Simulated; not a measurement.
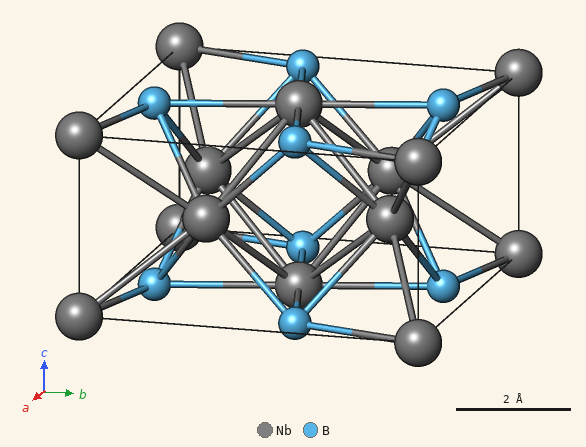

We look at a ball-and-stick model of the crystal slightly off an axis. The outline marks the conventional unit cell.

The box has a = 6.216 Å, b = 6.216 Å, c = 3.301 Å, α = 90.00°, β = 90.00°, γ = 90.00°.

### Find the formula by counting the atoms in the cell.

Nb3B2. The cell holds 6 Nb, 4 B, counting shared atoms by their share.

### Which of the 230 space groups is it?

P4/mbm (No. 127), with Nb on 2a, Nb on 4h and B on 4g.

### In how many dimensions do the bonds extend?

The bonds build a three-dimensional framework.

The cell started as a structure listed in the Materials Project. Earlier steps of the study may have refined or changed the cell and positions. It was the input of a calculation with the program.

The PBE phonon run behind this took 20 min of wall time on one thread of Intel Xeon 6975P-C (Granite Rapids), with a peak memory of 2 GiB. The host was shared, so the time is rough. The program was a development build.
